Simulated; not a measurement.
**AlSi₂₃Ge₂₄ (cell with a defect): density, localisation and related maps**

```cif
data_structure
_symmetry_space_group_name_H-M 'P 1'
_symmetry_Int_Tables_number 1
_cell_length_a 10.2259
_cell_length_b 10.2259
_cell_length_c 10.2259
_cell_angle_alpha 83.804
_cell_angle_beta 83.804
_cell_angle_gamma 83.804
_cell_volume 1051.81
loop_
_atom_site_label
_atom_site_type_symbol
_atom_site_fract_x
_atom_site_fract_y
_atom_site_fract_z
_atom_site_occupancy
Al1 Al 0.45797 0.62463 0.79130 1
Si1 Si 0.79067 0.95734 0.12400 1
Si2 Si 0.62487 0.79360 0.45875 1
Si3 Si 0.62693 0.29208 0.95821 1
Si4 Si 0.45805 0.12541 0.29065 1
Si5 Si 0.79160 0.45648 0.62580 1
Si6 Si 0.12541 0.79154 0.96026 1
Si7 Si 0.95732 0.62472 0.29208 1
Si8 Si 0.29247 0.95827 0.62314 1
Si9 Si 0.95874 0.12398 0.79138 1
Si10 Si 0.28981 0.45913 0.12494 1
Si11 Si 0.12452 0.29119 0.45785 1
Si12 Si 0.29016 0.62210 0.45754 1
Si13 Si 0.62439 0.96040 0.79035 1
Si14 Si 0.45701 0.79106 0.12707 1
Si15 Si 0.45543 0.29088 0.62349 1
Si16 Si 0.29201 0.12506 0.95774 1
Si17 Si 0.62440 0.45868 0.29172 1
Si18 Si 0.95839 0.79107 0.62534 1
Si19 Si 0.79373 0.62368 0.95772 1
Si20 Si 0.12461 0.95761 0.29174 1
Si21 Si 0.79094 0.12507 0.45794 1
Si22 Si 0.12421 0.45682 0.78876 1
Si23 Si 0.95840 0.29128 0.12428 1
Ge1 Ge 0.33193 0.49860 0.66526 1
Ge2 Ge 0.66607 0.83273 0.99940 1
Ge3 Ge 0.50024 0.66767 0.33580 1
Ge4 Ge 0.50101 0.16913 0.83357 1
Ge5 Ge 0.33378 0.00070 0.16698 1
Ge6 Ge 0.66555 0.33371 0.50093 1
Ge7 Ge 0.00247 0.66691 0.83434 1
Ge8 Ge 0.83365 0.50045 0.16737 1
Ge9 Ge 0.16760 0.83222 0.50038 1
Ge10 Ge 0.83403 0.00032 0.66712 1
Ge11 Ge 0.16704 0.33427 0.99889 1
Ge12 Ge 0.00018 0.16685 0.33351 1
Ge13 Ge 0.16551 0.49958 0.33301 1
Ge14 Ge 0.50143 0.83788 0.66555 1
Ge15 Ge 0.33222 0.66810 0.00455 1
Ge16 Ge 0.33291 0.16634 0.49884 1
Ge17 Ge 0.16818 0.99972 0.83318 1
Ge18 Ge 0.49985 0.33485 0.16638 1
Ge19 Ge 0.83305 0.66652 0.50152 1
Ge20 Ge 0.67122 0.49888 0.83477 1
Ge21 Ge 0.99885 0.83399 0.16748 1
Ge22 Ge 0.66733 0.00082 0.33219 1
Ge23 Ge 0.99968 0.33218 0.66624 1
Ge24 Ge 0.83415 0.16552 0.00066 1
```

The program warned that a starting moment wasn't kept; spin-polarised, but the moments vanished.

Method: DFT PBE, scalar-relativistic, plane waves, PAW.

Core electrons are frozen (PAW), and the valence fields are smoothed inside the atomic spheres.

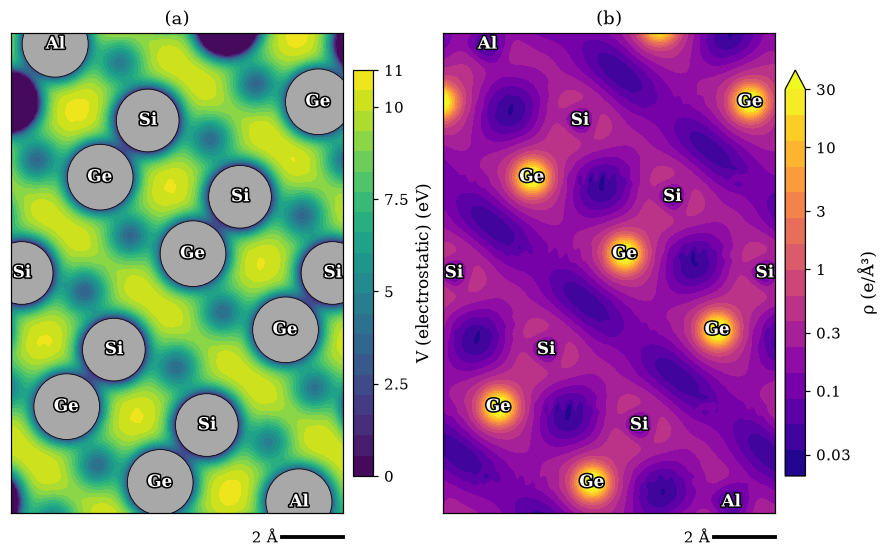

Figure 1. (a) electrostatic potential (local pseudopotential plus Hartree) felt by an electron; (b) valence pseudo-density on the (101̄) plane of the calculation cell. Grey discs cover the atomic cores in the potential map.

### Interpret the plot.

The plane passes through Al, Si and Ge nuclei. Si–Ge (2.43 Å): ρ is about 0.52 e/Å³ halfway. Between the atoms the lowest density in this plane is 0.02 e/Å³. Outside the cores the potential energy rises away from the atoms and is highest about 2.3 Å from the nearest atoms; its zero is arbitrary.

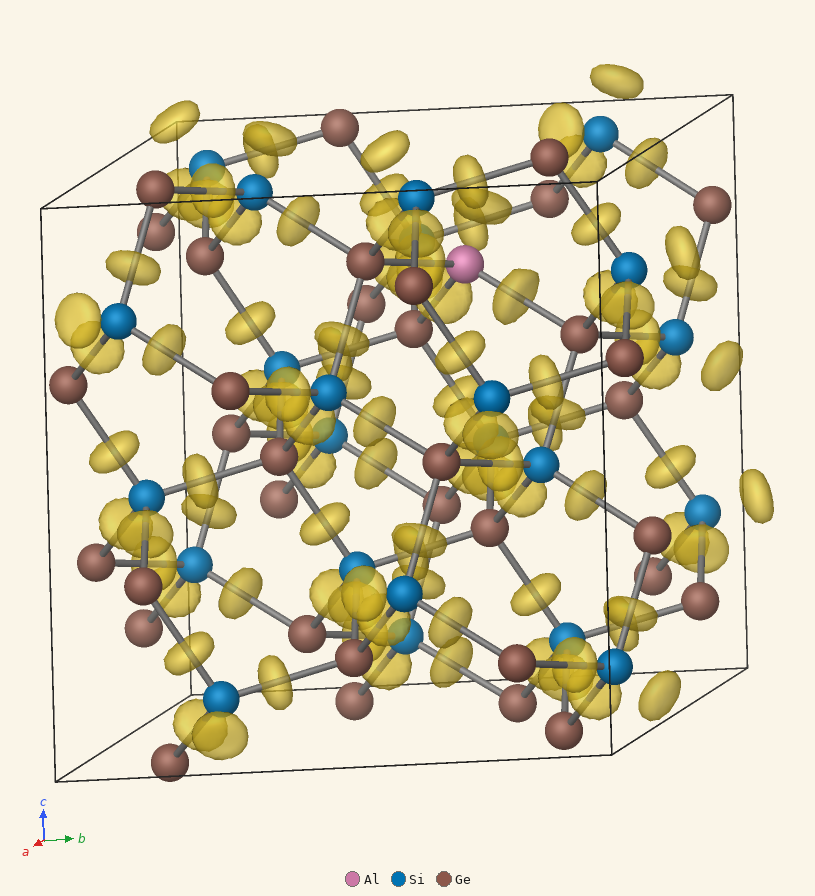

Figure 2. Isosurface of the electron localisation function at 0.85 (yellow), seen slightly off an axis. Only the valence region is drawn (cores and ρ < 0.01 e/Å³ removed). Sticks mark near contacts.

### Describe the localisation domains.

The ELF exceeds this value in four regions between bonded Al–Ge atoms (shared pairs) and 92 regions between bonded Ge–Si atoms (shared pairs), counted in one cell of 48 atoms. Regions shared between cells count once. Along the contacts the grid gives the following. Si–Ge (2.40 Å): the ELF peaks at about 0.90 between the atoms; a shared electron pair. Al–Ge (2.46 Å): the ELF peaks at about 0.95 between the atoms, as expected for a covalent bond.

A run of the PBE relaxation behind this (48 atoms in its input) needed 9.3 min on 4 threads of Arm Neoverse N1, with a peak memory of 4.6 GiB. Launch command: `dft run input.yaml --threads 4 --pin off --max-ram 6144MiB --backend cpu --events-out ev --progress --plain --runs-dir out`. The host was shared, and the program was a development build.
